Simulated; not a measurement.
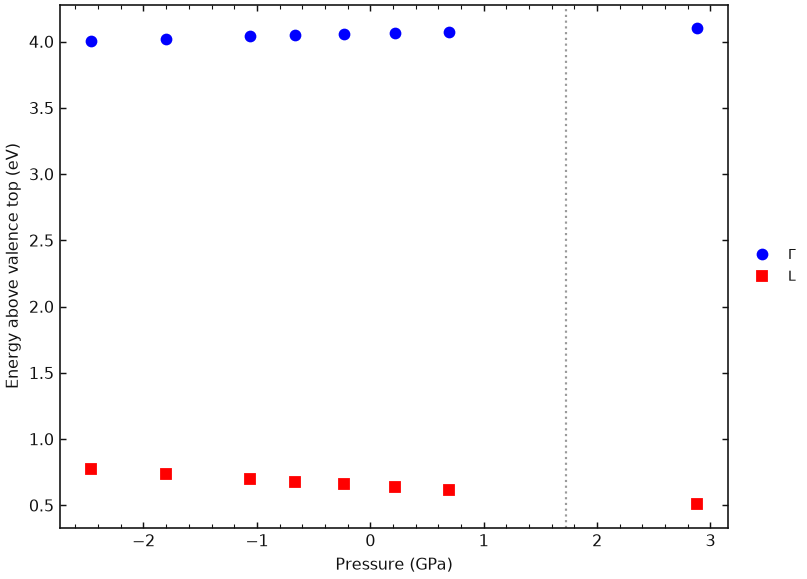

Lowest conduction level at Γ, counted from the valence-band top at L, and the lowest one over the whole k mesh, at L. One run is left out (dotted line).

System: rocksalt PbTe, space group Fm-3m (No. 225), 2 atoms in the primitive cell. The cell is scaled uniformly. PBEsol, built-in PAW set, no spin polarisation, no spin-orbit coupling, 10×10×10 k mesh, 420 eV cutoff.

| pressure | Γ (eV) | L (eV) | volume (Å³/atom) |
| --- | --- | --- | --- |
| −2.5 GPa | 4.00 | 0.77 | 35.62 |
| −1.8 GPa | 4.02 | 0.74 | 34.95 |
| −1.1 GPa | 4.04 | 0.70 | 34.28 |
| −0.7 GPa | 4.05 | 0.68 | 33.94 |
| −0.2 GPa | 4.06 | 0.66 | 33.60 |
| 0.2 GPa | 4.07 | 0.64 | 33.27 |
| 0.7 GPa | 4.08 | 0.61 | 32.93 |
| 2.9 GPa | 4.10 | 0.51 | 31.59 |

### Fill in the row for 1.7 GPa.

Fits through the other points give 4.09 eV at Γ (a parabola) and 0.56 eV at L (a straight line). The run itself gives 4.09 and 0.56 eV, within 0.01 eV of the estimates.

### What are the pressure coefficients?

Straight lines through the points have slopes of +18 at Γ and −49 at L (meV per GPa).

The PAW data sets were made with another functional. Spin-orbit coupling is left out, which matters for Pb and Te.

Time and hardware: 9 timed runs behind this (inputs of 2 atoms) took 6 to 22 s of wall time each (median 6.4 s), on one thread of Arm Neoverse V1 or Intel Xeon Platinum 8375C (Ice Lake). Launch command: `dft run input.yaml --threads 1 --pin off --max-ram 3072MiB --backend cpu --events-out ev --progress --plain --runs-dir out`. The hosts were shared, and the program was a development build.
